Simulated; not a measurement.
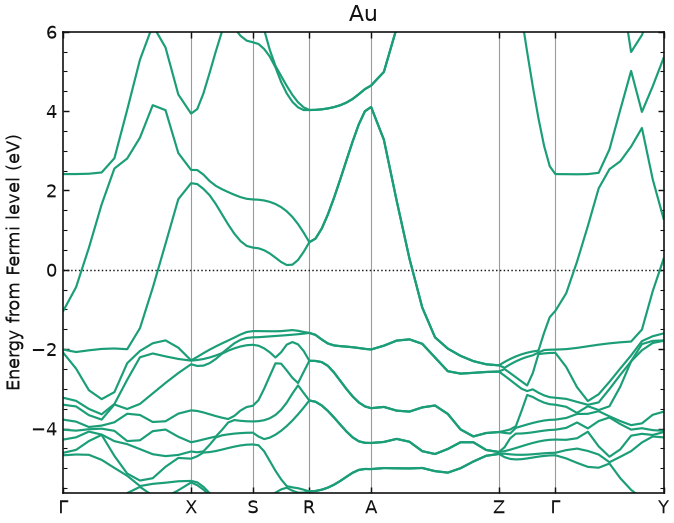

Band structure of Au, space group Cmcm, 2 atoms in the primitive cell (a = 2.92 Å, b = 2.92 Å, c = 4.89 Å, α = 90.00°, β = 90.00°, γ = 122.19°). Level of theory: LDA, all-electron LAPW, no spin polarisation, no spin-orbit coupling, 11×11×6 k mesh, Fermi-Dirac smearing of 0.05 eV. Energies are counted from the Fermi level. The path runs straight from each named point to the next.

A metal: 2 bands cross the Fermi level along this path. Bands cross the Fermi level on Γ–X, A–Z and Γ–Y, and not on X–S, S–R, R–A and Z–Γ. At Y the nearest levels lie 1.60 eV below and 0.27 eV above the Fermi level.

Spin-orbit coupling is left out, which matters for Au. The cell is at −10 GPa in this functional. This isn't the form of Au at room conditions, which is fcc. Bands are joined in order of energy, so crossings between the computed points show as kinks or gaps. In reduced coordinates of the cell that was run, X is (0.326, 0.326, 0), S is (0, 0.5, 0), R is (0, 0.5, 0.5), A is (0.326, 0.326, 0.5), Z is (0, 0, 0.5) and Y is (−0.5, 0.5, 0).

Timing: the LDA band structure behind this (2 atoms in its input) needed 77 s on one thread of Arm Neoverse V1, with a peak memory of 0.65 GiB. Launch command: `dft run input.yaml --threads 1 --pin off --max-ram 3072MiB --backend cpu --events-out ev --progress --plain --runs-dir out`. The host was shared, and the program was a development build.
